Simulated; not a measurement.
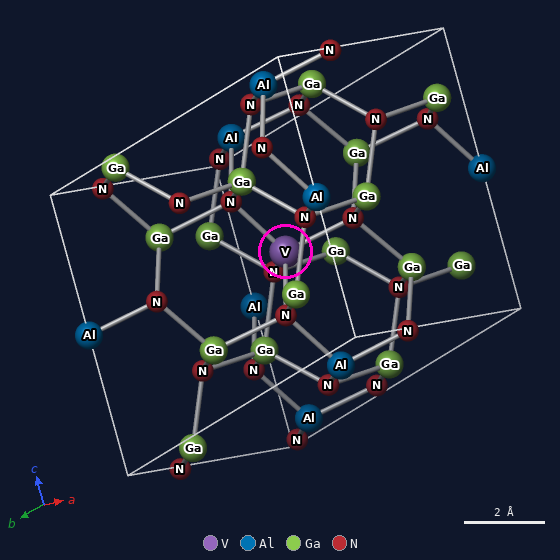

This ball-and-stick model is shown from a general direction. The wireframe shows the supercell. The host is AlGa$_{3}$N$_{4}$, in a cell of 32 sites, and the cell carries a charge of +1. A ring marks the defect's site.

**Name the defect and give its surroundings.**

Vanadium on an aluminium site (a substitutional impurity). It is bonded to four N in a tetrahedral arrangement at about 1.9 Å.

Level of theory and settings: DFT PBE, scalar-relativistic, plane waves, PAW, E_cut = 420 eV, 2×2×2 k-points, Gaussian smearing of 0.01 eV, collinear spins.

**Is the defect magnetic?**

Yes, a net moment of 1.0 μB per cell in this solution.

The atoms were relaxed in the host's cell with DFT PBE, scalar-relativistic, plane waves, PAW.

Cost: the PBE relaxation behind this (32 atoms in its input) took 1.9 min on 4 threads of Arm Neoverse V2, with a peak memory of 1.5 GiB. The machine was shared, and the program was a development build.
